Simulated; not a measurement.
```cif
data_structure
_symmetry_space_group_name_H-M 'P 1'
_symmetry_Int_Tables_number 1
_cell_length_a 3.7670
_cell_length_b 3.7670
_cell_length_c 5.6286
_cell_angle_alpha 90.000
_cell_angle_beta 90.000
_cell_angle_gamma 120.000
_cell_volume 69.17
loop_
_atom_site_label
_atom_site_type_symbol
_atom_site_fract_x
_atom_site_fract_y
_atom_site_fract_z
_atom_site_occupancy
Y1 Y 0.33333 0.66667 0.25000 1
Y2 Y 0.66667 0.33333 0.75000 1
```

Space group P6₃/mmc.

Theory: DFT r2SCAN, scalar-relativistic, plane waves, PAW.

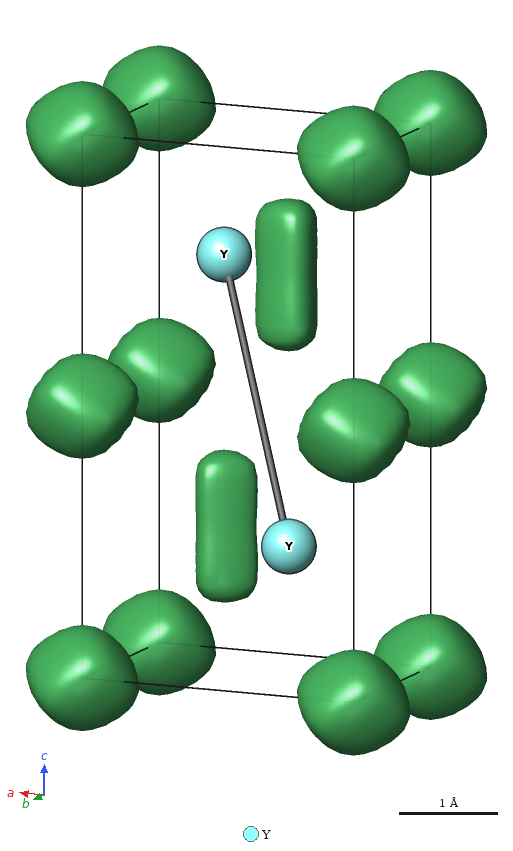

Y. Isosurface of the electron localisation function at 0.7 (green), seen at an oblique angle. Core shells and regions of very low density are left out. Sticks mark near contacts.

Core electrons are frozen (PAW), and the valence fields are smoothed inside the atomic spheres.

Q: Identify the bonds, lone pairs and shells in this picture.

A: The surface consists of four pockets between the atoms, centred on no nucleus (multi-centre or interstitial), counted in one cell of 2 atoms. Regions shared between cells count once. There are no localised bonds or lone pairs at this value.

Values along some short contacts:
Y–Y (3.56 Å): the ELF is about 0.20 at the midpoint: no shared electron pair shows on this line. Y–Y (3.77 Å): the ELF is about 0.30 at the midpoint; no localised pair shows between them.

Q: Does the calculation give a band gap?

A: It is gapless in this calculation (a metal or semimetal).

Timing: the r2SCAN cell relaxation behind this (2 atoms in its input) took 11 s of wall time on 2 threads (processor not recorded). The command was `dft run input.yaml --threads 2 --pin off --max-ram 6144MiB --backend cpu --events-out ev --progress --plain --runs-dir out`. The program was a development build.
